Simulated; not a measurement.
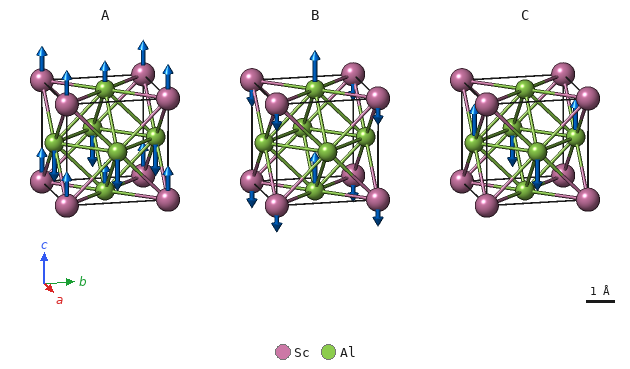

Modes of a crystal of ScAl$_{3}$ relaxed at 35 GPa, space group Pm-3m (No. 221), at the zone centre (one member of each degenerate set). The blue arrows give the relative displacements of the atoms. The picture is a ball-and-stick view of the cell of the calculation, seen slightly off an axis.

The calculation used an electronic-structure code, DFT LDA, scalar-relativistic, plane waves, PAW.

The frequencies depend somewhat on the k-mesh and the smearing.

Question: Which are infrared-active and which Raman-active?

Answer: A is T₁u, infrared-active by symmetry (478 cm⁻¹). B is T₁u, infrared-active by symmetry (345 cm⁻¹). C is T₂u, silent by symmetry (neither infrared- nor Raman-active) (359 cm⁻¹). The crystal has a centre of inversion, so no mode is both. In a metal the free carriers screen the infrared response.

Time and hardware: the LDA phonon run behind this took 44 s on one thread of Intel Xeon 6975P-C (Granite Rapids), with a peak memory of 1.2 GiB. The host was shared, and the program was a development build.
